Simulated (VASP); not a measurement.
# What a change does: single-point calculation on MnIn$_{11}$As$_{12}$

System: MnIn$_{11}$As$_{12}$ (defect cell, 24 atoms in the cell).
Method of the first run: Kohn-Sham DFT of a periodic cell, PBEsol, DFT+U, VASP PAW PBE potentials, recommended, spin-polarised (VASP 6.6.1).

The structure derives from an entry of the Crystallography Open Database. 

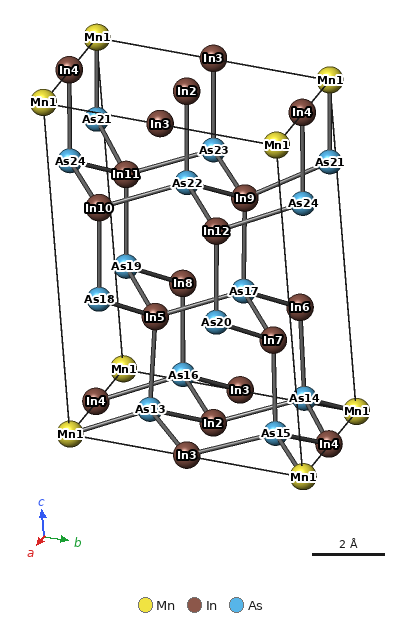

**Figure 1.** The structure (ball-and-stick view of the reduced cell, seen slightly off an axis; atoms are numbered from 1 in the order of the input). An atom can appear more than once, as a periodic image. Near neighbours in the periodic cell (some may lie outside the picture): Mn has 4 As at 2.36 to 2.41 Å; In has 4 As at 2.62 to 2.69 Å; As has 3 In at 2.66 to 2.69 Å and 1 Mn at 2.36 to 2.41 Å; As has 4 In at 2.62 to 2.68 Å.

## INCAR, the first run
```
PREC = Accurate
ENCUT = 350
EDIFF = 1E-5
ISMEAR = 0
SIGMA = 0.03
LREAL = Auto
LASPH = True
NELM = 120
ALGO = Normal
ISIF = 2
LWAVE = False
LCHARG = False
ISPIN = 2
MAGMOM = 0.01 0 0 0 0 0 0 0 0 0 0 0 0 0 0 0 0 0 0 0 0 0 0 0
LORBIT = 11
LMAXMIX = 4
LDAU = True
LDAUTYPE = 2
LDAUL = 2 -1 -1
LDAUU = 3.5 0 0
LDAUJ = 0 0 0
LDAUPRINT = 1
GGA = PS
ISYM = 0
KPAR = 2
```

## KPOINTS, the first run
```
regular mesh
0
Gamma
  2 2 2
```

## POSCAR, the first run
```
MnIn11As12                              
1.0
    0.0000000000      9.0870000000      9.0870000000
    6.0580000000      0.0000000000      6.0580000000
    6.0580000000      6.0580000000      0.0000000000
  Mn              In              As            
     1    11    12
Direct
     0.0014904755216421    0.9999163728950848    0.9996254149403218
     0.0014997989542542    0.0008333442024504    0.4989582372781677
     0.0019789101316609    0.4986949115336566    0.0006716549602522
     0.0016877202162377    0.4985129335594337    0.4975511249599348
     0.3328076158926313    0.9980853252798777    0.9982649887787087
     0.3271501986296896    0.0015352978870870    0.5057470583264826
     0.3277513626946022    0.5073495010649053    0.0002192636187731
     0.3345163610770821    0.4984672031064258    0.4991269101957245
     0.6679614940139544    0.0025199645575093    0.0031055389154805
     0.6729399627522041    0.9992532451292047    0.4925850551299684
     0.6734102157987513    0.4920751698178537    0.9993110912284822
     0.6665703551910843    0.5005073941483786    0.5002571441631009
     0.0775572179960401    0.1151993067907526    0.1152538169509574
     0.0744294782148664    0.1165724063906640    0.6565439986758705
     0.0748260120067918    0.6571310714917690    0.1154454467928666
     0.0843274477204799    0.6244010013401620    0.6241360578128194
     0.4126155384805625    0.1288092987702962    0.1273440388114543
     0.4208950834615053    0.1225250244366125    0.6205973545831029
     0.4213829433149030    0.6203983088040053    0.1230983766638584
     0.4162368360111388    0.6257869902540076    0.6246482202476965
     0.7762061872429360    0.1119012877570418    0.1122193578188085
     0.7502277321861525    0.1250695566452354    0.6266096949628062
     0.7507255279452572    0.6262103566572745    0.1248919053601305
     0.7516895245455676    0.6240427274802913    0.6241962488242477
```

Command:
```bash
cat potpaw_PBE.64/Mn_pv/POTCAR potpaw_PBE.64/In_d/POTCAR potpaw_PBE.64/As/POTCAR > POTCAR
mpirun -np 4 vasp_std > vasp.out
```

Hardware: 4 threads of Intel Xeon (Granite Rapids), 64 GiB of memory available, shared host.

## OSZICAR and lines of OUTCAR (the first run)
```
N       E                     dE             d eps       ncg     rms          rms(c)
DAV:   1     0.203199490691E+04    0.20320E+04   -0.75446E+04  4392   0.141E+03
DAV:   2     0.220643339687E+03   -0.18114E+04   -0.17642E+04  4176   0.414E+02
DAV:   3    -0.809213051744E+02   -0.30156E+03   -0.28548E+03  4756   0.193E+02
DAV:   4    -0.105843301753E+03   -0.24922E+02   -0.24412E+02  4912   0.528E+01
DAV:   5    -0.106975393593E+03   -0.11321E+01   -0.11234E+01  5144   0.101E+01    0.258E+01
DAV:   6    -0.138103863063E+03   -0.31128E+02   -0.25728E+02  4784   0.393E+01    0.699E+01
DAV:   7    -0.105912871908E+03    0.32191E+02   -0.53162E+01  5248   0.275E+01    0.275E+01
[...]
DAV:  52    -0.102326072002E+03   -0.32656E-03   -0.40832E-04  4720   0.525E-02    0.223E-01
DAV:  53    -0.102326651704E+03   -0.57970E-03   -0.19654E-03  4464   0.119E-01    0.206E-01
DAV:  54    -0.102327270113E+03   -0.61841E-03   -0.38590E-03  4424   0.162E-01    0.183E-01
DAV:  55    -0.102327980629E+03   -0.71052E-03   -0.53462E-03  4472   0.192E-01    0.143E-01
DAV:  56    -0.102328693848E+03   -0.71322E-03   -0.10281E-02  4416   0.275E-01    0.124E-01
DAV:  57    -0.102329347096E+03   -0.65325E-03   -0.10348E-03  4304   0.912E-02    0.866E-02
DAV:  58    -0.102329427927E+03   -0.80831E-04   -0.14958E-04  4696   0.345E-02    0.828E-02
DAV:  59    -0.102329442600E+03   -0.14673E-04   -0.14431E-05  3036   0.129E-02    0.818E-02
DAV:  60    -0.102329442998E+03   -0.39845E-06   -0.11009E-06  2290   0.553E-03
   1 F= -.10232944E+03 E0= -.10232823E+03  d E =-.243539E-02  mag=     0.2585
[... from OUTCAR:]
  free energy    TOTEN  =      -102.32944300 eV
  energy without entropy =     -102.32700761  energy(sigma->0) =     -102.32822530
 E-fermi :   4.0721     XC(G=0):  -9.2270     alpha+bet : -9.8521
  free  energy   TOTEN  =      -102.3294429980 eV
  energy  without entropy=     -102.3270076114  energy(sigma->0) =     -102.32822530
```

The input of the second run differs as follows (lines with − go, lines with + come):
```diff
-MAGMOM = 0.01 0 0 0 0 0 0 0 0 0 0 0 0 0 0 0 0 0 0 0 0 0 0 0
+MAGMOM = 4 0 0 0 0 0 0 0 0 0 0 0 0 0 0 0 0 0 0 0 0 0 0 0
+NUPDOWN = 4
```

How does the second run compare with the first run?

The total moment is fixed by the input in the second run, so the state need not be the lowest. With the same functional and potentials, the second run lies 94.6 meV per atom lower. The net moment of the cell goes from 0.26 to 4.00 μB. The largest force goes from 0.327 to 1.351 eV/Å. The SCF takes 17 iterations against 60. On the same kind of shared host the second run took about 0.3 times as long.

## OSZICAR and lines of OUTCAR (the second run)
```
N       E                     dE             d eps       ncg     rms          rms(c)
DAV:   1     0.202415354932E+04    0.20242E+04   -0.75190E+04  4440   0.138E+03
DAV:   2     0.218184122569E+03   -0.18060E+04   -0.17537E+04  4272   0.407E+02
DAV:   3    -0.834695284460E+02   -0.30165E+03   -0.28610E+03  4804   0.191E+02
DAV:   4    -0.107541000689E+03   -0.24071E+02   -0.23656E+02  5008   0.519E+01
DAV:   5    -0.108617340491E+03   -0.10763E+01   -0.10711E+01  5176   0.996E+00    0.212E+01
DAV:   6    -0.108196790041E+03    0.42055E+00   -0.48737E+01  5264   0.300E+01    0.335E+01
DAV:   7    -0.104225885476E+03    0.39709E+01   -0.35838E+01  5608   0.211E+01    0.116E+01
DAV:   8    -0.104686824542E+03   -0.46094E+00   -0.39605E+00  4904   0.524E+00    0.533E+00
DAV:   9    -0.104578620281E+03    0.10820E+00   -0.76817E-01  5448   0.365E+00    0.243E+00
DAV:  10    -0.104590490124E+03   -0.11870E-01   -0.33659E-01  5280   0.173E+00    0.182E+00
DAV:  11    -0.104600138453E+03   -0.96483E-02   -0.54066E-02  5480   0.790E-01    0.810E-01
DAV:  12    -0.104599214669E+03    0.92378E-03   -0.19082E-02  4992   0.770E-01    0.292E-01
DAV:  13    -0.104599877402E+03   -0.66273E-03   -0.39396E-03  5256   0.214E-01    0.192E-01
DAV:  14    -0.104600003000E+03   -0.12560E-03   -0.58124E-04  4568   0.860E-02    0.119E-01
DAV:  15    -0.104600117924E+03   -0.11492E-03   -0.27244E-04  4432   0.666E-02    0.422E-02
DAV:  16    -0.104600130980E+03   -0.13055E-04   -0.79258E-05  3856   0.387E-02    0.209E-02
DAV:  17    -0.104600134617E+03   -0.36370E-05   -0.22332E-05  3224   0.168E-02
   1 F= -.10460013E+03 E0= -.10459748E+03  d E =-.531172E-02  mag=     4.0000
[... from OUTCAR:]
  free energy    TOTEN  =      -104.60013462 eV
  energy without entropy =     -104.59482290  energy(sigma->0) =     -104.59747876
 E-fermi :   4.0167     XC(G=0):  -9.2251     alpha+bet : -9.8521
  free  energy   TOTEN  =      -104.6001346166 eV
  energy  without entropy=     -104.5948229014  energy(sigma->0) =     -104.59747876
```

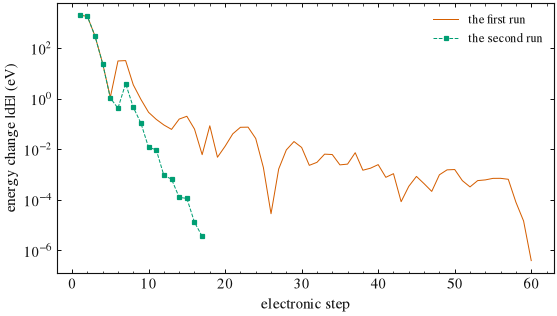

**Figure 2.** Convergence of the two runs: energy change |dE| against the electronic step. The first run takes 60 steps in all, and the second run takes 17.

## The two runs side by side

```csv
quantity,the first run,the second run
outcome,converged,converged
free energy per atom (eV),−4.2637,−4.3583
gap on the mesh (eV),0.00,0.00
net moment of the cell (μB),0.26,4.00
largest force (eV/Å),0.327,1.351
SCF iterations,60,17
irreducible k-points,8,8
plane waves at Γ,9958,9958
```

Of two timed runs behind this (PBEsol+U single point; inputs of 24 atoms), the shorter needed 4.1 min of wall time and the longer 14 min, on 4 MPI ranks of Intel Xeon 6975P-C (Granite Rapids). The machines were shared, so the times are rough.
